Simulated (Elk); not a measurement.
## Single-point calculation, with input and output: TiRh

System: TiRh (2 atoms in the cell).
Method: DFT, PBEsol, all-electron APW+lo, Dirac cores, scalar-relativistic bands; ground state, no spin polarisation (Elk 11.2.3 (patched build)).

The structure derives from an entry of the Crystallography Open Database.

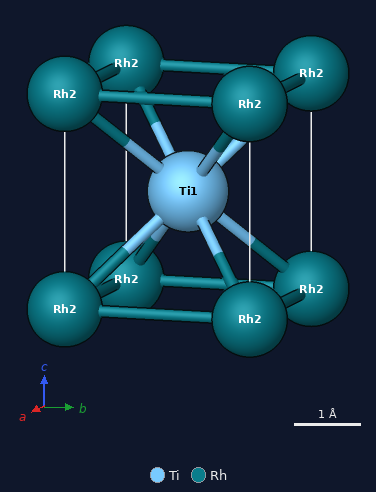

Figure 1. The structure (ball-and-stick view of the cell of the calculation, seen slightly off an axis; atoms are numbered from 1 in the order of the input).

## Input (elk.in)
```
tasks
  0

xctype
  22

rgkmax
  7.5

gmaxvr
  14.0

lmaxapw
  9

lmaxo
  7

lmaxi
  2

nrmtscf
  1.5

lradstp
  4

nempty
  5

epspot
  1e-06

epsengy
  0.0001

maxscl
  150

swidth
  0.001

sppath
  './'

avec
  5.64650166038 0.00000000000 0.00000000000
  0.00000000000 5.64650166038 0.00000000000
  0.00000000000 0.00000000000 6.33058251750

atoms
  2
  'Ti.in'
  1
  0.500000000000 0.500000000000 0.500000000000   0.000 0.000 0.000
  'Rh.in'
  1
  0.000000000000 0.000000000000 0.000000000000   0.000 0.000 0.000

ngridk
  10 10 8
```

Run as:
```bash
OMP_NUM_THREADS=1 elk
```

## Standard output
```
┌─────────────────────────────────┐
│ Elk code version 11.2.3 started │
└─────────────────────────────────┘

Info(readinput): the functional depends on the density's gradient
 twice the muffin-tin radial points are taken where nrmtscf is not given

┌──────────────────┐
│ Current task : 0 │
└──────────────────┘

Info(findsymcrys): atomic basis shift (lattice) :
  0.5000000000      0.5000000000      0.5000000000
See GEOMETRY.OUT for new atomic positions

┌──────────────────┐
│ Elk code stopped │
└──────────────────┘
```

## INFO.OUT (set-up, first and last loops)
```
┌─────────────────────────┐
│ Elk code version 11.2.3 │
└─────────────────────────┘

All units are atomic (Hartree, Bohr, etc.)

┌─────────────────────────────────────────────────┐
│ Ground-state run starting from atomic densities │
└─────────────────────────────────────────────────┘

Lattice vectors :
   5.646501660       0.000000000       0.000000000
   0.000000000       5.646501660       0.000000000
   0.000000000       0.000000000       6.330582517

Reciprocal lattice vectors :
   1.112757188       0.000000000       0.000000000
   0.000000000       1.112757188       0.000000000
   0.000000000       0.000000000      0.9925129780

Unit cell volume      :    201.8378421
Brillouin zone volume :    1.228957914

Muffin-tin inner radius fraction :   0.1000000000E-01

Nuclei treated as point charges

Species : 1 (Ti)
 parameters loaded from : Ti.in
 name : titanium
 nuclear charge    :   -22.00000000
 electronic charge :    22.00000000
 atomic mass :    87256.20317
 muffin-tin radius :    2.250000000
 number of radial points in muffin-tin :    749
 inner part over the whole radius :   0.9354971776E-02
 number on inner part of muffin-tin    :    529
 approximate nuclear radius :   0.6805665174E-04
 number of mesh points to nuclear radius :    259
 atomic positions (lattice), magnetic fields (Cartesian) :
  1 :   0.00000000  0.00000000  0.00000000    0.00000000  0.00000000  0.00000000

Species : 2 (Rh)
 parameters loaded from : Rh.in
 name : rhodium
 nuclear charge    :   -45.00000000
 electronic charge :    45.00000000
 atomic mass :    187585.2511
 muffin-tin radius :    2.440000000
 number of radial points in muffin-tin :    897
 inner part over the whole radius :   0.9430937757E-02
 number on inner part of muffin-tin    :    641
 approximate nuclear radius :   0.8524867730E-04
 number of mesh points to nuclear radius :    334
 atomic positions (lattice), magnetic fields (Cartesian) :
  1 :   0.50000000  0.50000000  0.50000000    0.00000000  0.00000000  0.00000000

Total number of atoms per unit cell :    2
Total muffin-tin volume :    108.5625890
 ratio of muffin-tin to unit cell volume :   0.5378703409

Spin treatment :
 spin-unpolarised

Number of Bravais lattice symmetries :   16
Number of crystal symmetries         :   16
Crystal has inversion symmetry
Real symmetric eigensolver will be used

k-point grid :     10    10     8
k-point offset :    0.000000000       0.000000000       0.000000000
k-point set is reduced with full crystal symmetry group
Total number of k-points :      105

Muffin-tin radius times maximum |G+k| :    7.500000000
 using average radius
Maximum |G+k| for APW functions       :    3.198294243
Maximum (1/2)|G+k|²                   :    5.114543033
Maximum |G| for potential and density :    14.00000000
Constant for pseudocharge density :    9
 order of it for each species :   16  16
 order of it for pair densities of each species (exact exchange by exxq0 0: 17) :   10  12
Radial integration step length :    4

G-vector grid sizes :     27    27    30
Number of G-vectors :     9341

Maximum angular momentum used for
 APW functions            :    9
 outer part of muffin-tin :    7
 inner part of muffin-tin :    2

Total nuclear charge    :   -67.00000000
Total core charge       :    38.00000000
Total valence charge    :    29.00000000
Total excess charge     :    0.000000000
Total electronic charge :    67.00000000

Effective Wigner radius, rₛ :   0.8959416525

Number of empty states         :     10
Total number of valence states :     25
Total number of core states    :     38

Third-order local-orbitals added for an l without core states : T
Total number of local-orbitals :     36

Exchange-correlation functional :     22     0     0
 PBEsol, Phys. Rev. Lett. 100, 136406 (2008)
 gradient requirement :    1
 generalised gradient approximation (GGA)

Smearing type :    3
 Fermi-Dirac
Smearing width :   0.1000000000E-02
Effective electronic temperature (K) :    315.7750248

Mixing type :    3
 Broyden mixing, J. Phys. A: Math. Gen. 17, L317 (1984)

Kohn-Sham potential initialised from atomic data

┌──────────────────────────────┐
│ Self-consistent loop started │
└──────────────────────────────┘

┌─────────────────┐
│ Loop number : 1 │
└─────────────────┘

Energies :
 Fermi                       :     0.27896426668894
 sum of occupied eigenvalues :     -3353.9618408308
 electron kinetic            :      5836.4629137107
 core electron kinetic       :      5625.7725684750
 Coulomb                     :     -11295.493453912
 Coulomb potential           :     -8971.1375616562
 nuclear-nuclear             :     -741.49469093297
 electron-nuclear            :     -12159.066327553
 Hartree                     :      1605.0675645741
 Madelung                    :     -6809.9246730837
 xc potential                :     -219.28719288531
 exchange                    :     -173.34204016716
 correlation                 :     -3.8104002672090
 electron entropic           :    -0.27708805532113E-03
 total energy                :     -5636.1832577236

Charges :
 core                        :    38.00000000
 valence                     :    29.00000000
 interstitial                :    3.741459200
 muffin-tins (core leakage)
  species : 1 (Ti)
   atom 1                    :    20.23387943     ( -0.7423325954E-06)
  species : 2 (Rh)
   atom 1                    :    43.02466137     ( -0.1076626955E-05)
 total in muffin-tins        :    63.25854080
 total calculated charge     :    66.99985216
 total charge                :    67.00000000
 error                       :   0.1478360964E-03

[... loops left out ...]

┌──────────────────┐
│ Loop number : 16 │
└──────────────────┘

Energies :
 Fermi                       :     0.38126857746478
 sum of occupied eigenvalues :     -3350.1726979444
 electron kinetic            :      5845.6732712922
 core electron kinetic       :      5625.8934523608
 Coulomb                     :     -11303.707685847
 Coulomb potential           :     -8962.4452794909
 nuclear-nuclear             :     -741.49469093297
 electron-nuclear            :     -12184.639378958
 Hartree                     :      1622.4263840440
 Madelung                    :     -6822.4850461012
 xc potential                :     -233.40068974566
 exchange                    :     -173.98405798831
 correlation                 :     -3.8127213493958
 electron entropic           :    -0.27089242669553E-03
 total energy                :     -5635.8314647846

Charges :
 core                        :    38.00000000
 valence                     :    29.00000000
 interstitial                :    3.270616127
 muffin-tins (core leakage)
  species : 1 (Ti)
   atom 1                    :    20.02494834     ( -0.7424576296E-06)
  species : 2 (Rh)
   atom 1                    :    43.70443554     ( -0.1080270405E-05)
 total in muffin-tins        :    63.72938387
 total calculated charge     :    66.99979030
 total charge                :    67.00000000
 error                       :   0.2096988178E-03

┌──────────────────────────────┐
│ Self-consistent loop stopped │
└──────────────────────────────┘

Wrote STATE.OUT
```

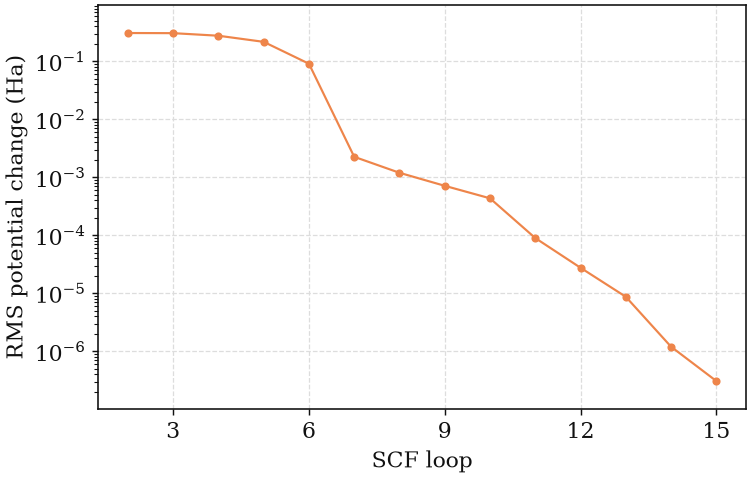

Figure 2. Convergence of the self-consistent field: RMS potential change against the SCF loop. The residual falls at every step.

## Summary

- outcome: converged
- space group (tolerance 0.01 Å): P4/mmm (123)
- total energy: −5635.831465 hartree
- Fermi energy: 0.381269 hartree
- hardware: 1 thread of Intel Xeon (Sapphire Rapids), 64 GiB of memory available, shared host
- wall time: 20 s
- peak memory: 0.07 GiB
